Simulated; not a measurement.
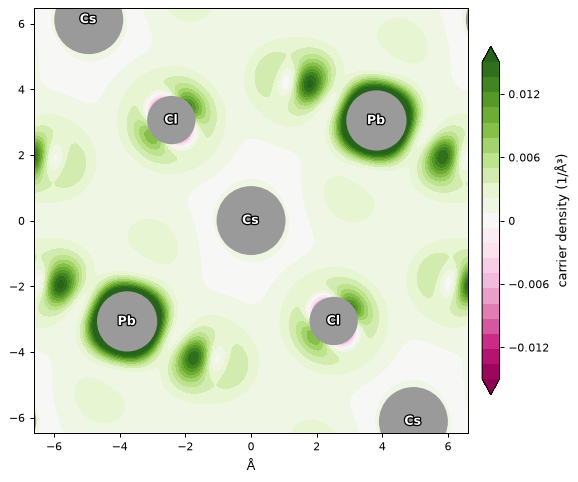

*CsPbCl$_{3}$. Where the hole sits when 0.5 electron is taken from the 10-atom cell of the calculation (uniform compensating background, atoms fixed); the change of density for each carrier, counted positive where the carrier is: a map on the (111) plane of the conventional cell, with grey discs over the atomic cores. Cores are masked to 1.0 Å (Cs), 0.9 Å (Pb) and 0.7 Å (Cl).*

Space group Amm2. The cell comes from a database of computed structures, not from a measurement.

Level of theory: DFT PBE, scalar-relativistic, plane waves, PAW.

The plotted fields are those of the smooth pseudo-waves, so they aren't physical inside the PAW spheres.

The calculation's input:

```
crystal:
  lattice:
    - [5.76356648, 0.0, 0.0]
    - [0.0, 5.5591321595, 5.5671969669]
    - [0.0, -5.5591321595, 5.5671969669]
  atoms:
    - { symbol: Cs, position: [0.5, 0.99498888, 0.99498888] }
    - { symbol: Cs, position: [0.5, 0.4897937, 0.4897937] }
    - { symbol: Pb, position: [0.0, 0.49343078, 0.99215007] }
    - { symbol: Pb, position: [0.0, 0.99215007, 0.49343078] }
    - { symbol: Cl, position: [0.0, 0.6845871, 0.30188506] }
    - { symbol: Cl, position: [0.5, 0.98960809, 0.4917134] }
    - { symbol: Cl, position: [0.5, 0.4917134, 0.98960809] }
    - { symbol: Cl, position: [0.0, 0.80460917, 0.80460917] }
    - { symbol: Cl, position: [0.0, 0.18523076, 0.18523076] }
    - { symbol: Cl, position: [0.0, 0.30188506, 0.6845871] }
total_charge: 0.5
basis:
  ecutwfc: 420
  fft_grid_basis: typed
kpoints:
  mp_grid: { grid: [6, 4, 4] }
hamiltonian:
  xc: pbe
  pseudopotentials: { kind: paw }
scf:
  occupations: { method: gaussian, width: 0.05 }
output:
  forces: true
  stress: true
  eigenvalues: true
  bader: true
  write_density: true
  volumetric_format: npy
```

Run with:

```sh
dft run input.yaml --threads 2 --pin off --max-ram 4096MiB --backend cpu --events-out ev --progress --plain --runs-dir out
```

The picture shows the conventional cell (a = 5.76 Å, b = 11.12 Å, c = 11.13 Å, α = 90.00°, β = 90.00°, γ = 90.00°).

Describe the change of density.

Answer. Summed over atomic cells sized by the Bader volumes, the hole divides as Cl about 70 %, Pb about 20 % and Cs about 10 %; these cells fill 25 % (Cs), 15 % (Pb) and 60 % (Cl) of the volume, so no element is strongly preferred. Over the whole cell, outside the cores, it is densest at the edge of the masked core of Cl. Screening moves a further 0.1 e the other way for each carrier. These are shares of the net change, screening included; the states that take the carrier can be more concentrated.

Timing: of two timed runs behind this (inputs of 10 atoms), the shorter took 62 s of wall time and the longer 64 s, on 2 threads of Arm Neoverse V1. The hosts were shared with other jobs. The program was a development build.
